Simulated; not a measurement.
## Cost and result for the band gap of C

**What was measured.** The band gap of C (Fd-3m) is reported as 5.5 eV (arxiv:1902.02958). The runs below try to reproduce it.

It takes space group Fd-3m (No. 227, cubic). The conventional cell has a = 3.567 Å, b = 3.567 Å, c = 3.567 Å, α = 90.00°, β = 90.00°, γ = 90.00°. Around C (site symmetry -43m) lie 4 C at 1.54 Å.

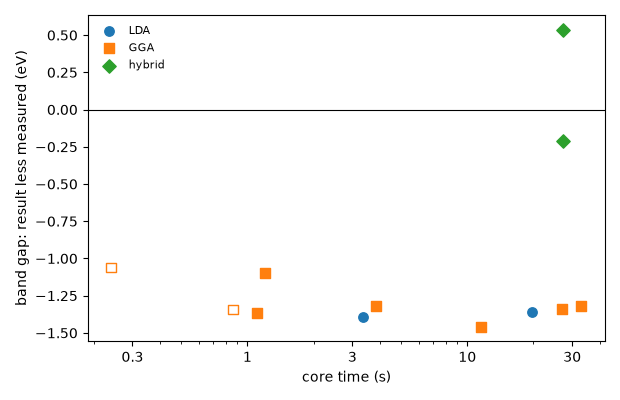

Miss against cost for the timed runs; open symbols mark coarse meshes.

| rung | level | program and potentials | cutoff (eV) | k mesh | task | spin | core time | chip | band gap (eV) | miss (eV) | notes |
| --- | --- | --- | --- | --- | --- | --- | --- | --- | --- | --- | --- |
| GGA | PBE | unnamed code, built-in PAW | 420 | 4 × 4 × 4 | single point | off | 0.24 s | Arm Neoverse V2 | 4.44 | -1.06 | coarse mesh; mesh may miss the edge |
| GGA | PBE | unnamed code, built-in PAW | 420 | 6 × 6 × 6 | single point | off | 0.86 s | Intel Xeon Skylake/Cascade Lake | 4.16 | -1.34 | coarse mesh; mesh may miss the edge |
| GGA | RPBE | unnamed code, built-in PAW | 420 | 13 × 13 × 13 | band structure | off | 1.1 s | Intel Xeon Ice Lake | 4.14 | -1.36 | potentials made for PBE, which the program adapts in part; from the band path |
| GGA | rPW86-PBE | unnamed code, built-in PAW | 420 | 13 × 13 × 13 | band structure | off | 1.2 s | Intel Xeon Ice Lake | 4.40 | -1.10 | potentials made for PBE, which the program adapts in part; from the band path |
| LDA | SVWN5 | unnamed code, built-in PAW | 420 | 13 × 13 × 13 | band structure | off | 3.4 s | Intel Xeon Skylake/Cascade Lake | 4.10 | -1.40 | potentials made for PBE, which the program adapts in part; from the band path |
| GGA | PBE | unnamed code, built-in PAW | 420 | 10 × 10 × 10 | elastic constants | off | 3.9 s | Intel Xeon | 4.18 | -1.32 | mesh may miss the edge |
| GGA | PBEsol | unnamed code, built-in PAW | 420 | 10 × 10 × 10 | elastic constants | off | 12 s | Intel Xeon | 4.04 | -1.46 | potentials made for PBE, which the program adapts in part; mesh may miss the edge |
| LDA | LDA | unnamed code, built-in PAW | 420 | 10 × 10 × 10 | phonons | off | 20 s | Intel Xeon | 4.14 | -1.36 | potentials made for PBE, which the program adapts in part; mesh may miss the edge |
| GGA | PBE | unnamed code, built-in PAW | 420 | 12 × 12 × 12 | phonons | off | 27 s | AMD EPYC 7B13 Zen 3 | 4.16 | -1.34 | mesh may miss the edge |
| hybrid | PBE0 | unnamed code, built-in PAW | 420 | 8 × 8 × 8 | band structure | off | 27 s | AMD EPYC 7R13 Zen 3 | 6.04 | +0.54 | potentials made for PBE, which the program adapts in part |
| hybrid | HSE06 | unnamed code, built-in PAW | 420 | 8 × 8 × 8 | band structure | off | 27 s | AMD EPYC 7R13 Zen 3 | 5.29 | -0.21 | potentials made for PBE, which the program adapts in part |
| GGA | BPBE | unnamed code, built-in PAW | 420 | 10 × 10 × 10 | phonons | collinear, antiferromagnetic start | 33 s | Arm Neoverse V2 | 4.18 | -1.32 | potentials made for PBE, which the program adapts in part; mesh may miss the edge |

Times are single runs on shared hosts and different chips, so they are rough; meshes, cutoffs and the tasks' sizes weigh on the time. Gaps are the least found on the k mesh or the band path, and a mesh can miss the band edges. The cell comes from a database and isn't always the measured one. Meshes differ between rows, which moves values too. All levels ran on this one cell, unrelaxed unless noted. Meshes are those of the run's cell of 2 atoms unless a note names another. Misses use the values as printed. Runs on faulty files, with rough fits or with known faults for this quantity aren't shown. No row holds spin-orbit coupling.

By rung: LDA 4.10 to 4.14; GGA 4.04 to 4.40; hybrid 5.29 to 6.04; GGA on coarse meshes 4.16 to 4.44 (eV). Measured: 5.5 eV (arxiv:1902.02958). Closest, coarse meshes and atomic bases left aside, is HSE06 (-0.21 eV), and PBE misses by -1.34 to -1.32 eV on plain settings. LDA and GGA gaps fall short mostly because these functionals lack the derivative discontinuity; the runs are for a static lattice, while measurements hold temperature and zero-point motion.
